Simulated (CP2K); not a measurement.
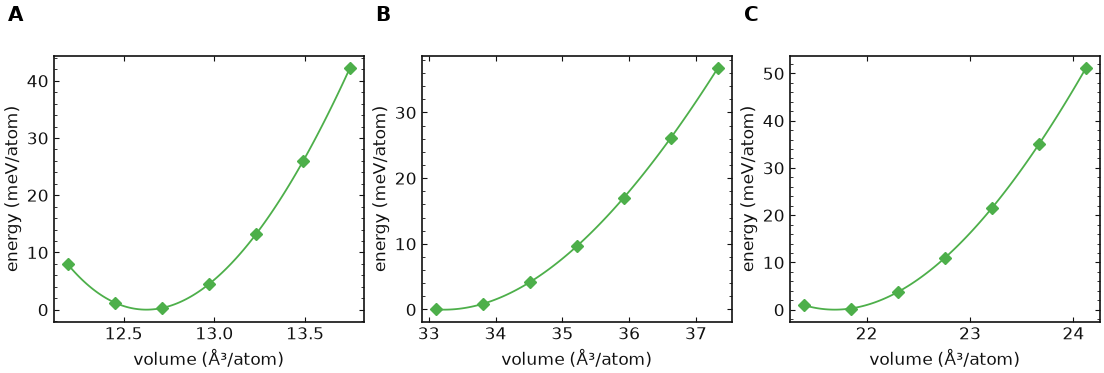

Each panel shows the energy against volume for one of these solids: CdO, Fm-3m (No. 225); CsPbCl₃, Pm-3m (No. 221); ZnSe, F-43m (No. 216).

How it was computed, with CP2K 2026.2: DFT in Gaussian orbitals with a plane-wave density, no spin polarisation; energies at scaled volumes of the given cell, shape and fractions fixed, counted from the fit's minimum, third-order Birch-Murnaghan fit. Level: LDA.

**Match the panels to the solids.**

A is CdO (energy from 0.28 meV/atom to 42.28 meV/atom, V0 12.62 Å³/atom, B0 160 GPa); B is CsPbCl₃ (energy from 0.04 meV/atom to 36.77 meV/atom, V0 33.23 Å³/atom, B0 29.1 GPa); C is ZnSe (energy from 0.25 meV/atom to 51.19 meV/atom, V0 21.69 Å³/atom, B0 73.3 GPa).

For CsPbCl₃, limits of the calculation: the fit and the printed pressures don't fully agree, or the minimum lies near the end of the range; spin-orbit coupling left out, heavy elements.

Run times: 3 timed runs behind this (LDA equation of state; inputs of 2 to 5 atoms) needed 2.3 to 5 min of wall time each, on 2 threads of various Arm Neoverse and Intel Xeon processors. The hosts were shared with other jobs, which can slow a run.
